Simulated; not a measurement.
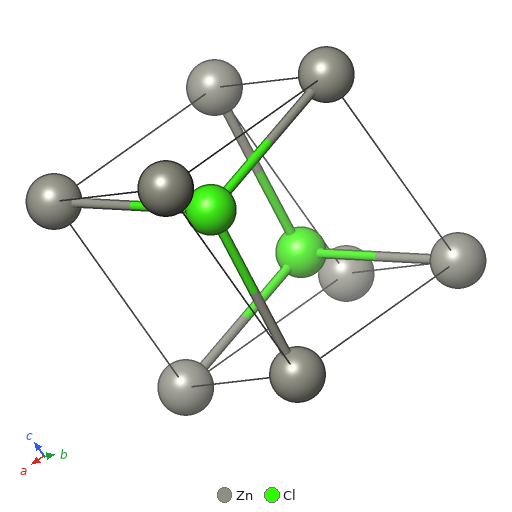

System: ZnCl₂, space group R-3m (No. 166). The picture shows the cell.

Starting cell:
```
CELL_PARAMETERS angstrom
1.88700 1.08946 5.92167
-1.88700 1.08946 5.92167
0.00000 -2.17892 5.92167
ATOMIC_POSITIONS crystal
Zn 0.00000 0.00000 0.00000
Cl 0.75000 0.75000 0.75000
Cl 0.25000 0.25000 0.25000
```

Computed with an electronic-structure code: Born effective charges by linear response at the zone centre, in units of the proton charge, Cartesian axes of the given cell; plane-wave DFT, no spin polarisation. Level: revPBE with D4.

```json
{"setting": "k mesh", "value": "6×6×6"}
{"setting": "occupations", "value": "fixed"}
{"setting": "potentials", "value": "built-in PAW"}
{"setting": "wave cutoff", "value": "420 eV"}
{"setting": "density cutoff", "value": "1680 eV"}
{"setting": "program settings", "value": "xc grid level 2, xc grid task dfpt_response"}
```

What does the calculation give for the mean Born effective charge of each atom? The cases: Zn; Cl 1; Cl 2.

The largest in size is that of Zn, 2.39 e, and the charges add up to 0.00 e. Zn is the most anisotropic: its diagonal components run from 1.61 to 2.78 e.

```
atom  mean Born effective charge (e)  Born charge xx (e)  Born charge zz (e)
  Zn                            2.39               2.784               1.609
Cl 1                           -1.20              -1.392              -0.804
Cl 2                           -1.20              -1.392              -0.804
```

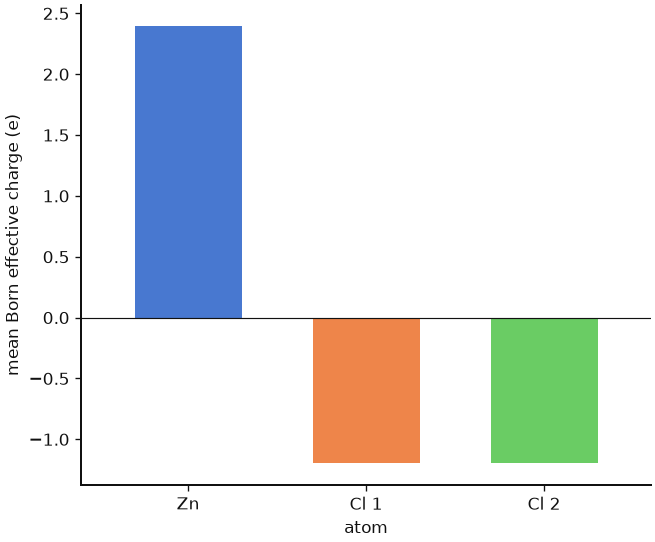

Limits of the calculation: the functional was run on potentials made for another functional; imaginary modes.

Timing: the revPBE+D4 phonon run behind this took 76 s of wall time on 2 threads of Arm Neoverse V1, with a peak memory of 0.74 GiB. The command was `dft run input.yaml --threads 2 --pin off --max-ram 5632MiB --backend cpu --events-out ev --progress --plain --runs-dir out`. The host was shared, and the program was a development build.
